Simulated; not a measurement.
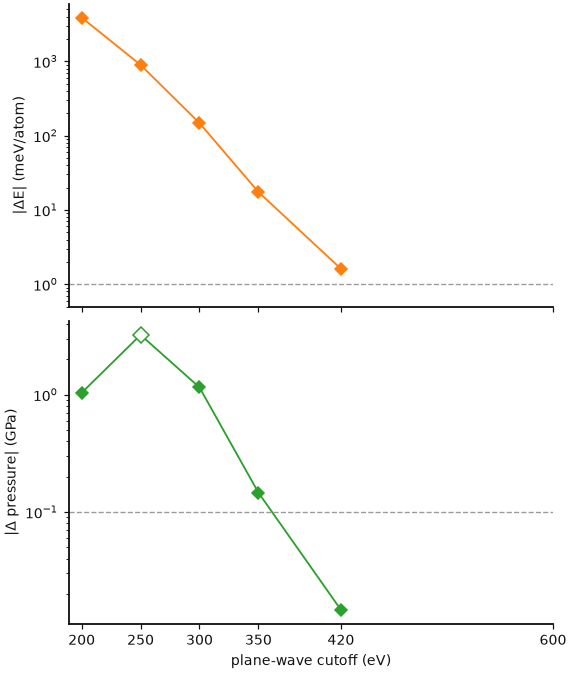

One cell, run at 6 values of the plane-wave cutoff (density cutoff scaled with it).
System: Ti2C (P1, 3 atoms in the cell).
Method: DFT PBEsol, scalar-relativistic, plane waves, PAW; 12×12×12 k-mesh, Gaussian smearing of 0.1 eV.
ΔE is the free energy less its value at the largest setting, 600 eV.
Dashed lines or grey bands mark the tolerance: 1 meV/atom and 0.1 GPa.
On logarithmic panels, open markers lie below the reference value and filled ones above.
The pressure holds the program's Pulay correction for the finite basis; without it, low cutoffs would be much further off.
The atoms sit off their equilibrium sites.

Q: What is enough for the free energy to 1 meV/atom?

A: The free energy at the last setting but one, 420 eV, is still more than 1 meV/atom from the largest setting's value, so the scan doesn't show it converged. It is off by 3900 meV/atom at 200 eV, 150 meV/atom at 300 eV and 1.6 meV/atom at 420 eV (always above it). The smaller bases give higher energies, which fall towards the limit as the basis grows.

Q: How does the pressure behave (tolerance 0.1 GPa)?

A: The pressure is within 0.1 GPa of the largest setting's value from 420 eV on. It is off by 1 GPa at 200 eV, 3.2 GPa at 250 eV, 1.2 GPa at 300 eV and 0.15 GPa at 350 eV.

Timing: 6 timed runs behind this (PBEsol single point; inputs of 3 atoms) took 18 to 65 s of wall time each (median 29 s), on one thread of Intel Xeon at 2.7 GHz. Launch command: `dft run input.yaml --threads 1 --pin off --max-ram 2560MiB --backend cpu --events-out ev --progress --plain --runs-dir out`. The hosts were shared, and the program was a development build.
